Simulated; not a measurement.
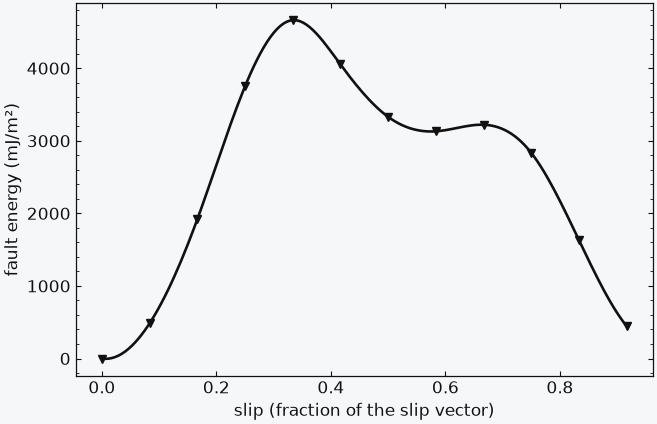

The picture above shows the fault energy against slip.

Calculation: rigid slide of a crystal across a plane by tilting cell vector c, one fault a cell, unrelaxed, by plane-wave density functional theory with PAW datasets, free energies less that of the undisturbed cell, pressure positive in compression; scalar-relativistic. Level: r2SCAN, no spin polarisation.

**For which of these solids was it computed?**
A. Ti₂O, P-3m1 (No. 164), 12.1 Å³/atom
B. BAs, F-43m (No. 216), 13.7 Å³/atom
C. HfO₂, Fm-3m (No. 225), 10.8 Å³/atom

B, BAs: fault energy from 0.0 mJ/m² to 4662.3 mJ/m². The others give: Ti₂O, fault energy from 0.0 mJ/m² to 2445.2 mJ/m²; HfO₂, fault energy from 0.0 mJ/m² to 31484.1 mJ/m².

For BAs, limits of the calculation: gap closes along the scan on a mesh chosen for the insulator; odd k mesh can miss points on the zone edge.

For HfO₂, limits of the calculation: atoms far too close at some points of the scan; gap closes along the scan on a mesh chosen for the insulator; odd k mesh can miss points on the zone edge.

For Ti₂O, limits of the calculation: no spin polarisation, a magnetic state may lie lower.

Timing: 25 of the runs behind this (r2SCAN single point; inputs of 6 to 15 atoms) took 9.7 s to 6.1 min of wall time each (median 34 s), on 2 threads of various AMD EPYC, Arm Neoverse and Intel Xeon processors. The hosts were shared with other jobs. The program was a development build.
